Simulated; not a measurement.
AlCu3: single-point calculation

System: AlCu3 (4 atoms in the cell).
Method: DFT r2SCAN, scalar-relativistic, plane waves, PAW, no spin polarisation.

The structure derives from a Materials Project entry. It belongs to a series of runs on one base structure; here: cell sheared at random, sigma 0.1, atoms nudged by 0.01 A. Figures and captions count atoms from 1; the log counts them from 0 in places.

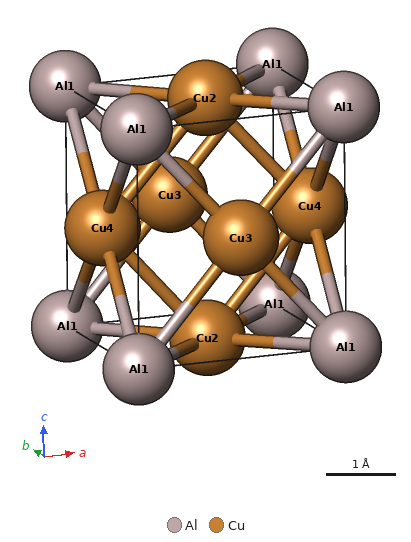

Figure 1. The structure as given in the input (ball-and-stick view of the cell of the calculation, seen slightly off an axis; atoms are numbered from 1 in the order of the input). An atom can appear more than once, as a periodic image.

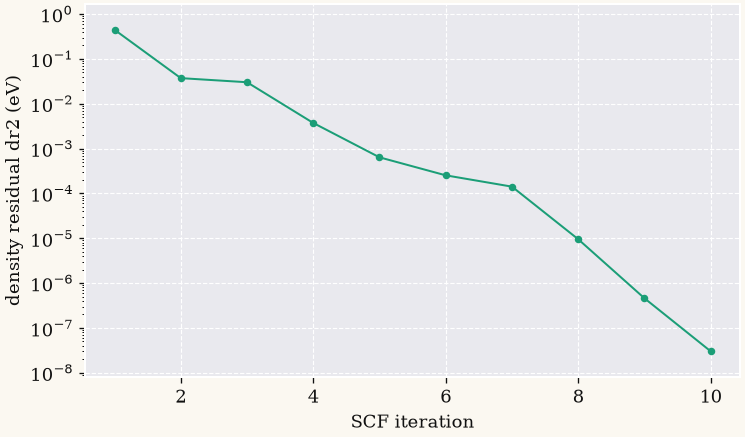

Figure 2. Convergence of the self-consistent field: density residual dr2 against the SCF iteration. The residual falls at every step.

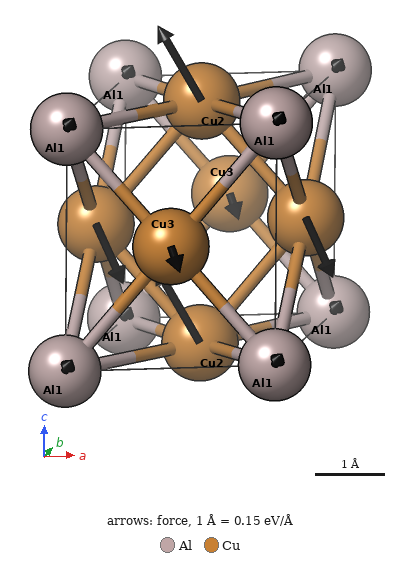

Figure 3. Forces on the atoms as black arrows (ball-and-stick view of the cell of the calculation, seen slightly off an axis; atoms are numbered from 1 in the order of the input). The largest act on Cu2 (0.19 eV/Å); Cu4 (0.15 eV/Å); Cu3 (0.06 eV/Å). The geometry is not a stationary point of this energy.

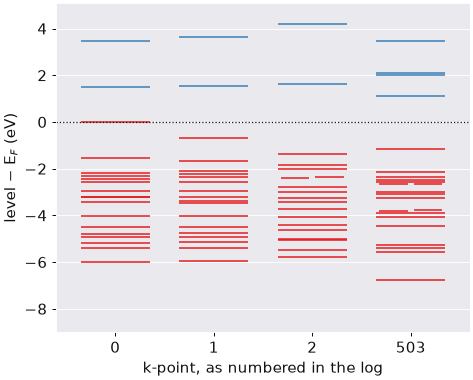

Figure 4. Kohn–Sham levels near the Fermi level (dotted) at the few k-points that the log prints; levels within 0.02 eV of each other stand side by side. The system is metallic on the full mesh.

The input and output of the run follow.

The input:
```yaml
crystal:
  lattice:
    - [3.1265646507, -0.0443300523, 0.1177661287]
    - [-0.0443300523, 4.2524674127, 0.0696263809]
    - [0.1177661287, 0.0696263809, 3.5464169287]
  atoms:
    - { symbol: Al, position: [-0.0020985949, -0.0013567733, 0.0015490142] }
    - { symbol: Cu, position: [0.5021788242, 0.4981129691, -0.0039924012] }
    - { symbol: Cu, position: [0.4984066179, 0.0027025289, 0.5026779981] }
    - { symbol: Cu, position: [0.0015131527, 0.5005412753, 0.4997653889] }
basis:
  ecutwfc: 500
kpoints:
  mp_grid: { grid: [10, 10, 10] }
hamiltonian:
  xc: r2scan
scf:
  occupations: { method: gaussian, width: 0.15 }
output:
  forces: true
  stress: true
  eigenvalues: true
```

Run as:
```bash
dft run input.yaml --threads 2 --pin off --max-ram 5120MiB --backend cpu --events-out ev --progress --plain --runs-dir out
```

Output:
```
Engine: dft, x86_64-unknown-linux-gnu
Pseudopotentials: kind: paw
Pseudopotential: Al, paw, valence charge 3, recommended cutoff 500 eV (meta_gga), Al.paw
Pseudopotential: Cu, paw, valence charge 19, recommended cutoff 500 eV (meta_gga), Cu.paw
Functional definition: r2SCAN
  parameter k0 = 0.174
  parameter k1 = 0.065
  parameter a1 = 4.9479
  exchange = r2scan_x(k0 = k0, k1 = k1, a1 = a1)
  correlation = r2scan_c
Crystal: 4 atoms, lattice volume = 47.070 Å³
Basis set: ecut = 500 eV, 1209 PW (Γ), exchange–correlation on 96×128×108 points (64 copies of the dense FFT grid, shifted against one another)
Bands: 36, of which v1, the nominal top of the filled ones, is band 30 counted from 1 (29 counted from 0)
Symmetry: 1 space group operations
Space group: P1 (ITA 1), of the structure as read, at distance tolerance 3.6e-5 Å
k-points: 504 of 1000 (time reversal used)
Non-local potential: Al, projectors of the file, l = 0: 2, l = 1: 2, l = 2: 1
Non-local potential: Cu, projectors of the file, l = 0: 3, l = 1: 2, l = 2: 3, l = 3: 1
PAW form: soft (Blöchl's): semilocal exchange-correlation on the pseudo side does not see the compensation charge
PAW frozen core: Al, regenerated for the run's functional (the file was generated under x = pbe(κ = 0.804, μ = 0.2195149727645171), c = pbe(β = 0.06672455060314922))
PAW frozen core: Cu, regenerated for the run's functional (the file was generated under x = pbe(κ = 0.804, μ = 0.2195149727645171), c = pbe(β = 0.06672455060314922))
PAW one-centre angular grid: Al, 302 points (default); XC on 160 Gauss nodes
PAW one-centre angular grid: Cu, 590 points (default); XC on 160 Gauss nodes
Initial density: superposition of atomic densities (neutral atoms: chi_scale 0, normalization atom), corrected by the library's trained network
Initial wavefunctions: pseudopotential atomic-orbital guess
Functional: x = r2scan, c = r2scan; τ floored in thin density (d = 2e-4 eV/Å³)
SCF iter   1: F=—  HF=-20434.206817 eV  |F-HF|=—  |Δ(HF+E_count)|=         —  Δρ=3.96e-2  dr2=4.48e-1  dr2_τ=9.03e-3  ethr=1.77e-3  ⟨swp⟩=5.1  Hψ=63244  notcnv=0  defer=31
preconditioner: auto → Kerker (q_TF=auto, 2.841 Å⁻¹)  [metal: Δε(μ)=0.012 eV  Ē_g=9.692 eV  σ=0.150 eV  W_gap=0.05  n_scr=18 (ndim 8)  ℏωp=32.5 eV  f_vac=0.000  D(μ)=0.97/eV (n_scr^D=4)]
SCF iter   2: F=—  HF=-20434.178292 eV  |F-HF|=—  |Δ(HF+E_count)|=   2.85e-2  Δρ=1.42e-2  dr2=3.74e-2  dr2_τ=3.94e-3  ethr=7.46e-4  ⟨swp⟩=2.0  Hψ=32794  notcnv=0  defer=657
SCF iter   3: F=—  HF=-20434.146075 eV  |F-HF|=—  |Δ(HF+E_count)|=   3.22e-2  Δρ=8.75e-3  dr2=3.03e-2  dr2_τ=1.25e-4  ethr=6.24e-5  ⟨swp⟩=2.0  Hψ=34470  notcnv=0  defer=657
SCF iter   4: F=—  HF=-20434.139047 eV  |F-HF|=—  |Δ(HF+E_count)|=   7.03e-3  Δρ=3.27e-3  dr2=3.74e-3  dr2_τ=4.11e-5  ethr=5.05e-5  ⟨swp⟩=1.4  Hψ=23247  notcnv=0  defer=653
SCF iter   5: F=—  HF=-20434.138342 eV  |F-HF|=—  |Δ(HF+E_count)|=   7.05e-4  Δρ=1.51e-3  dr2=6.40e-4  dr2_τ=1.08e-5  ethr=6.23e-6  ⟨swp⟩=2.0  Hψ=26256  notcnv=0  defer=653
SCF iter   6: F=—  HF=-20434.138822 eV  |F-HF|=—  |Δ(HF+E_count)|=   4.80e-4  Δρ=7.24e-4  dr2=2.54e-4  dr2_τ=2.15e-6  ethr=1.07e-6  ⟨swp⟩=2.0  Hψ=25485  notcnv=0  defer=653
SCF iter   7: F=—  HF=-20434.138897 eV  |F-HF|=—  |Δ(HF+E_count)|=   7.53e-5  Δρ=6.10e-4  dr2=1.42e-4  dr2_τ=7.14e-7  ethr=4.23e-7  ⟨swp⟩=2.0  Hψ=26183  notcnv=0  defer=653
SCF iter   8: F=—  HF=-20434.138860 eV  |F-HF|=—  |Δ(HF+E_count)|=   3.69e-5  Δρ=1.44e-4  dr2=9.54e-6  dr2_τ=1.30e-7  ethr=2.36e-7  ⟨swp⟩=2.0  Hψ=24980  notcnv=0  defer=653
SCF iter   9: F=—  HF=-20434.138855 eV  |F-HF|=—  |Δ(HF+E_count)|=   5.13e-6  Δρ=3.57e-5  dr2=4.60e-7  dr2_τ=6.75e-9  ethr=1.59e-8  ⟨swp⟩=2.0  Hψ=26634  notcnv=0  defer=653
SCF iter  10: F=-20434.138855 eV  HF=-20434.138855 eV  |F-HF|=4.84e-9  |Δ(HF+E_count)|=   2.14e-8  Δρ=1.01e-5  dr2=3.02e-8  dr2_τ=2.97e-10  ethr=1.67e-10  ⟨swp⟩=8.0  Hψ=80494  notcnv=0
SCF 1 converged in 10 iterations: F = -20434.138855 eV  dr2 = 3.02e-8
  greatest PAW one-centre occupation: 1.000 electrons in one spin orbital (limit 2), on the Cu atom at site 3 (counted from 0), in its partial waves of l = 0
SCF converged after 10 iterations
Free energy (F): -20434.138855 eV
Harris-Foulkes:  -20434.138855 eV  (|F-HF|=4.84e-9)
Internal energy: -20434.127481 eV  (E = F + TS)
E sigma→0 (E₀):  -20434.133168 eV
Entropy (-TS):   -0.011374 eV (-2.844 meV/atom)
Fermi energy:    15.773392 eV
--- Per-component energies (eV) ---
  E_band       = -1211.122320
  E_kinetic    = 927.134651
  E_local      = -13974.219975  (includes V_loc(G=0)·N_el)
  E_nonlocal   = 1193.695790
  E_hartree    = 6248.224380
  E_xc         = -291.091094
  E_vxc        = -410.379562  (∫ρ·V_xc dr)
  E_paw        = -5505.454448  (= ΣΔE_a)
  E_vpaw       = -1472.813421  (= ΣTr[D̂ρ^β])
  E_aug_tail   = 0.000436  (compensation charges beyond the density's cutoff)
  E_vtau       = 29.003819  (kinetic-family band-sum trace: ∫τ·v_τ [+ j·A + Jᵃ·Aᵃ] dr)
  E_ewald      = -9031.453788
  E_core_change = -0.963432  (= ΣΔE_core)
  E_smearing   = -0.011374  (= −TS)
  E_closure    = -0.000000  (closes the sum)
  Σ components = -20434.138855   (vs F -20434.138855, Δ=0.00e0)
--- Forces (eV/Å), atoms counted from 1 ---
  atom   1  Al     0.02147269    -0.01776068     0.02853887
  atom   2  Cu    -0.09463076     0.00550088     0.16568301
  atom   3  Cu     0.02191811    -0.01437477    -0.05664057
  atom   4  Cu     0.05124449     0.02663572    -0.13758169
  max |Σ_I F_I| component: 4.53e-6 eV/Å
--- Stress (GPa, compression-positive) ---
       16.051848       1.309531     -15.097725
        1.309530     -12.572542      -0.323231
      -15.097725      -0.323232      24.842406
  P = ⅓ Tr σ = 9.4406 GPa (94.406 kbar)
--- Band table (eV; the first three rows and the last of 504) ---
  k-point 0: bands = ["-101.6971", "-101.2112", "-101.0697", "-57.6620", "-57.5235", "-57.3625", "-57.0959", "-57.0581", "-57.0120", "-56.8952", "-56.8730", "-56.8378", "4.3139", "9.7631", "10.3877", "10.6043", "10.8606", "10.9738", "11.2735", "11.7440", "12.3388", "12.5528", "12.5752", "12.8167", "13.2126", "13.3172", "13.4467", "13.5883", "14.2524", "15.7610", "17.2804", "19.2321", "21.0610", "23.9187", "24.3274", "25.6933"]
  k-point 1: bands = ["-101.6971", "-101.2110", "-101.0699", "-57.6621", "-57.5235", "-57.3624", "-57.0924", "-57.0579", "-57.0107", "-56.8961", "-56.8758", "-56.8393", "4.4439", "9.8339", "10.3900", "10.6165", "10.8331", "11.0176", "11.2926", "11.7333", "12.3130", "12.3746", "12.5437", "12.8170", "13.1878", "13.4170", "13.5347", "13.6800", "14.1209", "15.0724", "17.3095", "19.4286", "21.9787", "23.0895", "24.2682", "24.9199"]
  k-point 2: bands = ["-101.6971", "-101.2106", "-101.0703", "-57.6623", "-57.5235", "-57.3623", "-57.0828", "-57.0572", "-57.0070", "-56.9001", "-56.8828", "-56.8430", "4.8307", "9.9764", "10.2765", "10.7323", "10.7740", "11.1387", "11.3492", "11.7168", "12.0591", "12.3560", "12.5143", "12.7831", "12.9816", "13.3822", "13.4014", "13.7565", "13.9380", "14.4017", "17.3937", "19.9843", "21.6569", "22.8130", "23.7456", "25.3222"]
  k-point 503: bands = ["-101.6969", "-101.2096", "-101.0708", "-57.6636", "-57.5277", "-57.3617", "-57.1104", "-57.0567", "-57.0106", "-56.8999", "-56.8812", "-56.8222", "8.9945", "10.2014", "10.3766", "10.4875", "11.3417", "11.7214", "11.8596", "11.9855", "12.0033", "12.5199", "12.6940", "12.7642", "13.1142", "13.1300", "13.1989", "13.2827", "13.4266", "13.6421", "14.6312", "16.8795", "17.7912", "17.8850", "19.2245", "28.7403"]
```

Summary:

- outcome: converged
- space group (tolerance 0.01 Å): P1 (1)
- electrons treated: 60
- free energy: −20434.1389 eV
- Fermi energy: 15.773 eV
- gap on the k-point mesh: none (metallic)
- pressure: 9.44 GPa
- largest force (length of the vector): 0.191 eV/Å
- hardware: 2 threads of Intel Xeon @ 2.50GHz (Skylake/Cascade Lake), 32 GiB of memory available, shared host
- wall time: 88 s (CPU time 2.9 min)
- peak memory: 1.1 GiB
